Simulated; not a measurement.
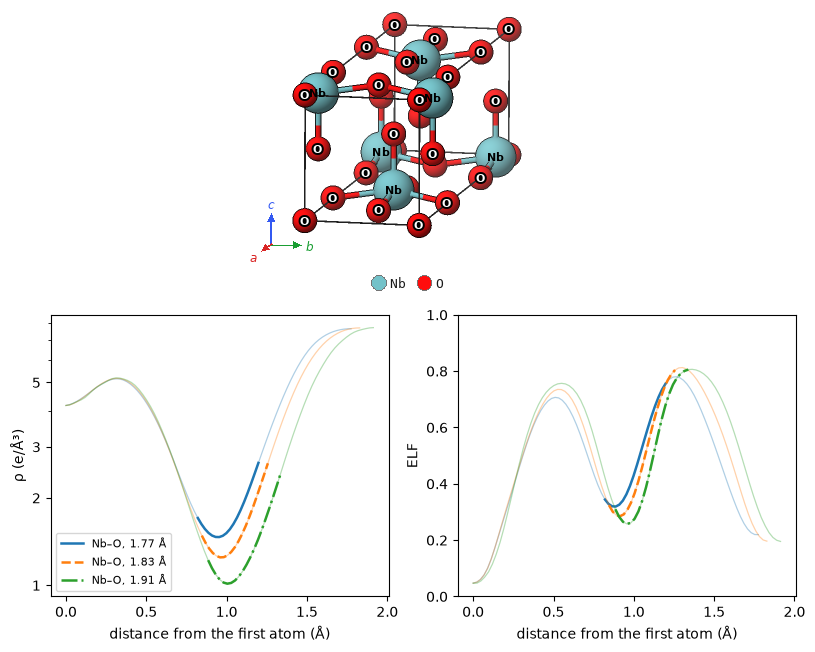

Nb₂O₅. Valence electron density and electron localisation function along straight lines between neighbouring atoms. Thin, pale parts lie inside the atomic spheres. The structure is drawn too.

Space group C2/m; a structure from a database of computed crystals, not necessarily the ambient phase; changed on purpose from its base cell (strain -0.040 along x and y, +0.000 along z, atoms carried along); not relaxed (largest force 0.8 eV/Å); computed pressure about 20 GPa in this cell.

Method: DFT r2SCAN, scalar-relativistic, plane waves, PAW.

In a PAW calculation such maps are meaningful between the atoms, not at the nuclei.

Input file:

```
crystal:
  lattice:
    - [6.1895710218, -1.8354513751, 0.0076902027]
    - [6.1895710218, 1.8354513751, 0.0076902027]
    - [-0.0514439713, 0.0, 3.9823766086]
  atoms:
    - { symbol: Nb, position: [0.8536457123, 0.8536457123, 0.9334866483] }
    - { symbol: Nb, position: [0.1463542877, 0.1463542877, 0.0665133517] }
    - { symbol: O, position: [0.8512102742, 0.8512102742, 0.4879447902] }
    - { symbol: O, position: [0.1487897258, 0.1487897258, 0.5120552098] }
    - { symbol: O, position: [0.0, 0.0, 0.0] }
    - { symbol: O, position: [0.6847908519, 0.6847908519, 0.0039708332] }
    - { symbol: O, position: [0.3152091481, 0.3152091481, 0.9960291668] }
basis:
  ecutwfc: 500
kpoints:
  mp_grid: { grid: [6, 6, 6] }
hamiltonian:
  xc: r2scan
scf:
  occupations: { method: gaussian, width: 0.05 }
output:
  forces: true
  stress: true
  eigenvalues: true
  write_density: true
  write_potential: true
  elf: true
  volumetric_format: npy
```

Launched as:

```sh
dft run input.yaml --threads 2 --pin off --max-ram 5120MiB --backend cpu --events-out ev --progress --plain --runs-dir out
```

Below, planes, directions and counts refer to the conventional cell (a = 12.38 Å, b = 3.67 Å, c = 3.98 Å, α = 90.00°, β = 90.67°, γ = 90.00°).

Q: Compare the contacts.

A: Nb–O (1.77 Å): ρ is about 1.5 e/Å³ halfway; the ELF peaks at about 0.80 in the valence shell of O, 0.5 Å from its nucleus, and drops to about 0.30 between the two atoms.
Nb–O (1.83 Å): ρ at the midpoint is about 1.3 e/Å³; the ELF peaks at about 0.80 in the valence shell of O, 0.5 Å from its nucleus, and drops to about 0.30 between the two atoms: no localised pair shows between them.
Nb–O (1.91 Å): the density is about 1 e/Å³ at the midpoint; the ELF peaks at about 0.80 in the valence shell of O, 0.6 Å from its nucleus, and drops to about 0.25 between the two atoms (no localised pair shows between them).

Time and hardware: the r2SCAN single point behind this (7 atoms in its input) took 19 s of wall time on 2 threads of Arm Neoverse V2, with a peak memory of 0.77 GiB. The host was shared with other jobs. The program was a development build.
